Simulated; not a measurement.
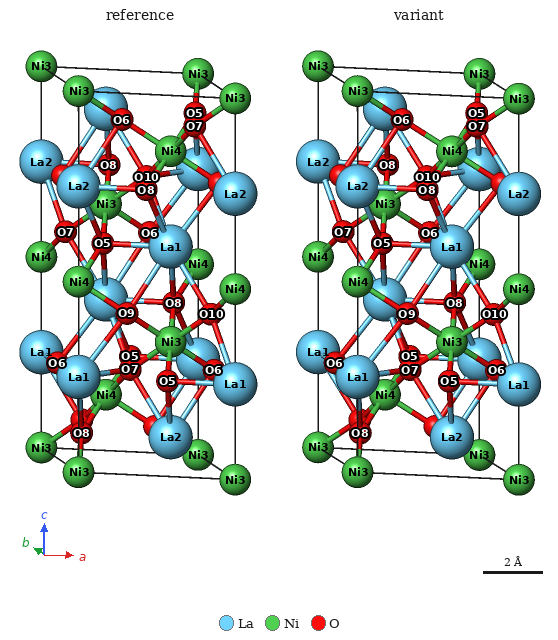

Left: solid LaNiO₃ (built on the LaNiO3-type type). Right: the same structure after one change, at the same scale. A ball-and-stick model of the conventional cell (3 times the calculation's cell), seen slightly off an axis. Lengths and directions refer to the drawn axes.

Method: DFT PBE+U, scalar-relativistic, plane waves, PAW. Set-up: plane-wave cutoff 420 eV; k-point mesh 6 × 6 × 6; occupations gaussian; smearing width 0.05 eV; U Ni 6.2 eV; collinear spin.

Which change leads from the left to the right?

Answer. The cell is strained by +3.0 % along a and none across it (volume +3.0 %), the atoms keeping their fractional coordinates. No relaxation follows.

And its effect?

Answer. The energy rises by 8.4 meV per atom. Pressure: 0.0 GPa before, −4.3 GPa after. The principal stresses (compression positive) are −2.5 GPa along [1 2 2], −3.2 GPa in a general direction near [1 2 0], −7.1 GPa along a. The largest forces, 0.21 eV/Å, act on O5 and O8; on O5 it points along +a. The absolute magnetisation per cell goes from 3.84 to 4.01 μB (net moment 2.00 and 2.00 μB). It is metallic before and after. Near-neighbour distances before and after: La–O 2.419 → 2.437 to 2.492 Å, Ni–O 1.992 → 1.994 to 2.030 Å, La–O 2.756 → 2.758 to 2.784 Å. The space group (tolerance 0.01 Å) goes from R-3c (No. 167) to C2/c (No. 15).

Wall times with 10 atoms in the input: PBE+U single point, 46 s; PBE+U fixed-volume relaxation, 52 s. They ran on 4 threads of AMD EPYC 7R43 (Zen 3). Launch command: `dft run input.yaml --threads 4 --pin off --max-ram 8192MiB --backend cpu --events-out ev --progress --plain --runs-dir out`. This isn't a like-for-like benchmark. The hosts were shared, so the times are rough. The program was a development build.
